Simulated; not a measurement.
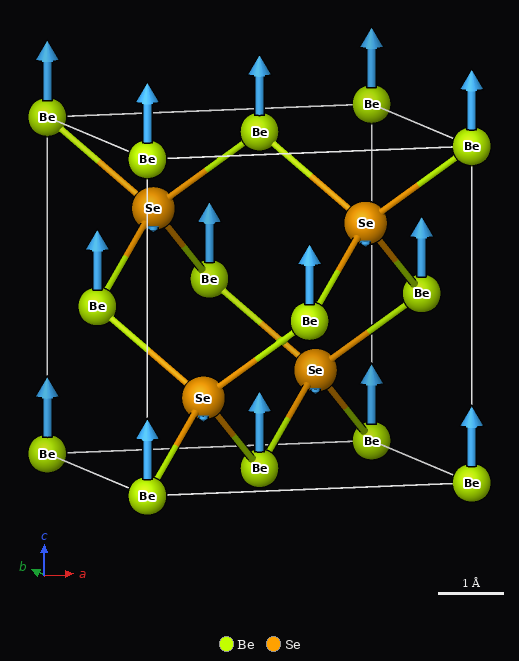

One vibrational mode of a crystal of BeSe relaxed at −3 GPa at the zone centre. The blue arrows are the displacements of the atoms (eigenvector over the root of the mass), of arbitrary overall length and sign. Style: ball-and-stick. Shown: the conventional cell (4 times the calculation's cell), slightly off an axis. Lengths and directions refer to the drawn axes.

All numbers below come from an electronic-structure code, DFT PBE, scalar-relativistic, plane waves, PAW. Set-up: plane-wave cutoff 420 eV; k-point mesh 8 × 8 × 8; occupations fixed; target pressure -3 GPa; no spin polarisation.

Frequencies are those without the non-analytic (LO–TO) term.

Question: Give the symmetry, activity and frequency of this mode.

Answer: This is the T₂ mode (triply degenerate; one member of the set is drawn) at 462 cm⁻¹, the only optical level, infrared- and Raman-active by symmetry. The Be sublattice moves against the Se sublattice, along c; the kinetic energy is shared as Be 90 %, Se 10 %. Its infrared intensity is 23 (D/Å)²/amu for the set. The value is the transverse one; the longitudinal partner lies at 537 cm⁻¹.

The PBE phonon run behind this took 75 s (wall time) on one thread (processor not recorded). Launch command: `dft run input.yaml --threads 1 --pin off --max-ram 1228MiB --backend cpu --events-out ev --progress --plain --runs-dir out`. The program was a development build.
